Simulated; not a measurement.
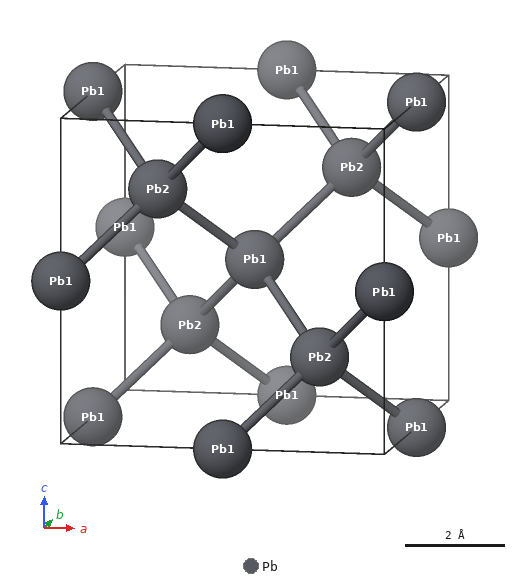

This is a symmetric starting cell of Pb (made from another compound by putting Pb in place of Sn). A ball-and-stick model of the conventional cell (4 times the calculation's cell), seen slightly off an axis. Lengths and directions refer to the drawn axes.

Method: DFT PBE, scalar-relativistic, plane waves, PAW. Set-up: plane-wave cutoff 420 eV; k-point mesh 10 × 10 × 10; occupations gaussian; smearing width 0.1 eV; no spin polarisation.

Change: All lengths are scaled by +2.7 % (volume +8.4 %), the atoms keeping their fractional coordinates. No relaxation follows. The starting cell wasn't computed here and needn't be at equilibrium, so the pressure needn't be due to the change alone.

### Predict the response.

Among the bonded contacts that change: Pb–Pb 2.896 → 2.975 Å. The space group stays Fd-3m (No. 227). The pressure is 2.5 GPa (not all of it need come from the change, since the unchanged cell can be under pressure at this level too). All forces vanish by symmetry.

Drawn alike, the variant:

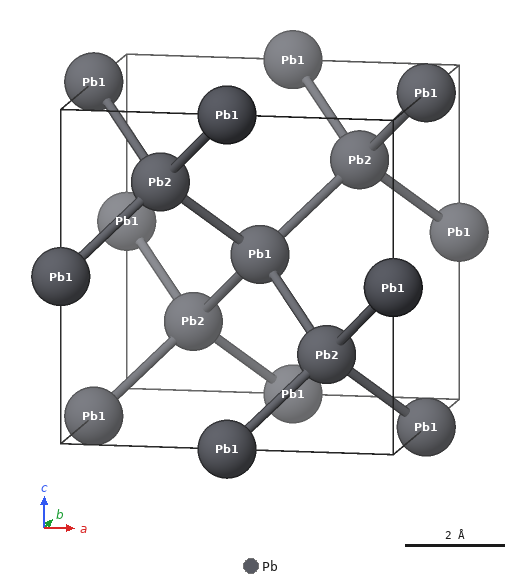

The PBE single point behind this (2 atoms in its input) took 10 s on one thread (processor not recorded). Command: `dft run input.yaml --threads 1 --pin off --max-ram 1331MiB --backend cpu --events-out ev --progress --plain --runs-dir out`. The program was a development build.
